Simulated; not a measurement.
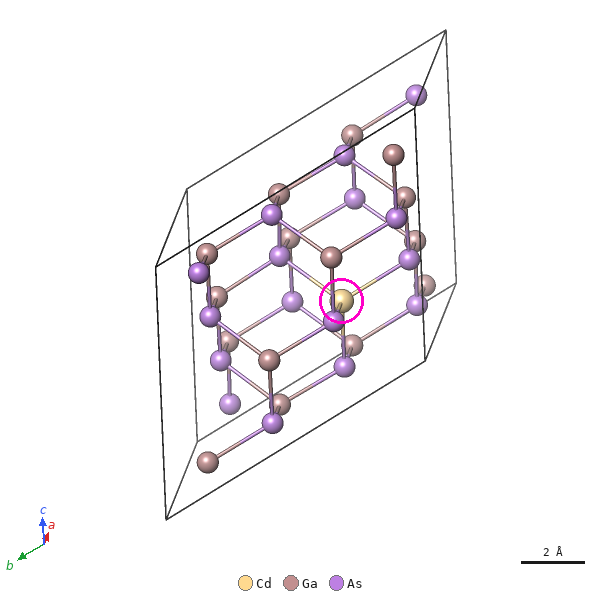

The figure gives a ball-and-stick picture of the atoms, viewed from a general direction. The supercell is outlined; an atom on or near a face, edge or corner is repeated at each equivalent position. The host is GaAs, in a cell of 32 sites, and the cell is neutral. A ring marks the defect's site.

What kind of defect was put in?

Cadmium on a gallium site (a substitutional impurity). It is bonded to four As in a tetrahedral arrangement at about 2.6 Å.

Level of theory and settings: DFT PBEsol, scalar-relativistic, plane waves, PAW, plane-wave cutoff 420 eV, k-grid 3×3×3, Gaussian smearing of 0.02 eV, collinear spins.

Does a spin moment come with the defect?

No net moment in this solution.

The atoms were relaxed in the host's cell with the program, DFT PBEsol, scalar-relativistic, plane waves, PAW.

The PBEsol relaxation behind this (32 atoms in its input) took 28 min (wall time) on 4 threads of Arm Neoverse V1, with a peak memory of 6.2 GiB. The machine was shared with other jobs. The program was a development build.
